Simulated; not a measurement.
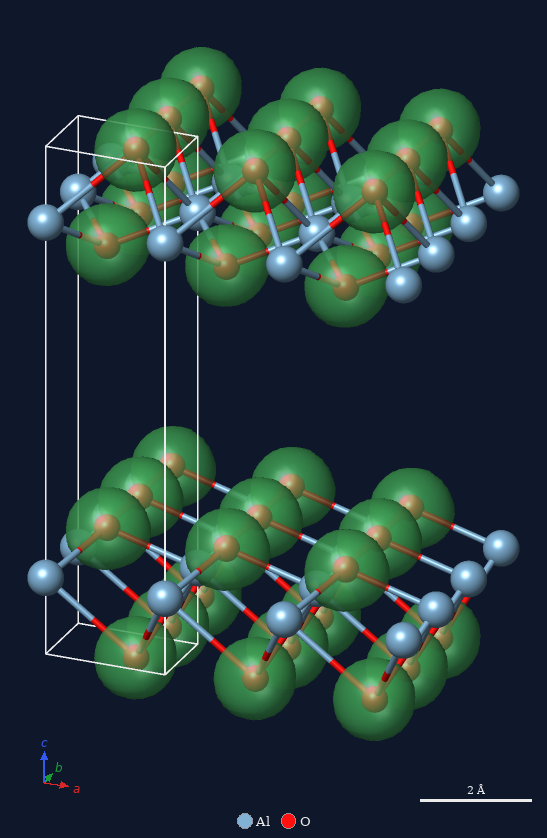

The picture shows: Al₂O₃. Isosurface of the valence electron density at 1 e/Å³ (green), seen slightly off an axis. Sticks mark near contacts.

Space group P-6m2; a structure from a database of computed crystals, not necessarily the ambient phase; not relaxed (largest force 0.5 eV/Å); computed pressure about −7 GPa in this cell.

Computed with an electronic-structure code, Kohn-Sham DFT of a periodic cell, LDA, built-in PAW.

```xyz
5
Lattice="2.8843 0.0000 0.0000 -1.4422 2.4979 0.0000 0.0000 0.0000 9.3368" Properties=species:S:1:pos:R:3 pbc="T T T"
Al    0.0000    0.0000    7.9363
Al    0.0000    0.0000    1.4004
O     0.0000    1.6653    7.2610
O     1.4422    0.8326    0.0000
O     0.0000    1.6653    2.0757
```

> Which contacts does the surface bridge?

At this value the density breaks into separate islands; it holds about 60 % of the electrons treated as valence. It bridges none of the near contacts. It is pinched off along the sampled Al–O (1.80 Å) contacts. On the grid the lowest density along these lines, outside the cores, is 0.6 e/Å³ (Al–O, 1.80 Å).

> Does the calculation give a band gap?

It is gapped, with a Kohn–Sham gap of 4.8 eV on the k-point mesh, an upper bound to the gap of this method.

The run behind this (5 atoms in its input) took 9 s (wall time) on 2 threads of Arm Neoverse V2, with a peak memory of 0.34 GiB. Command: `dft run input.yaml --threads 2 --pin off --max-ram 5632MiB --backend cpu --events-out ev --progress --plain --runs-dir out`. The host was shared, and the program was a development build.
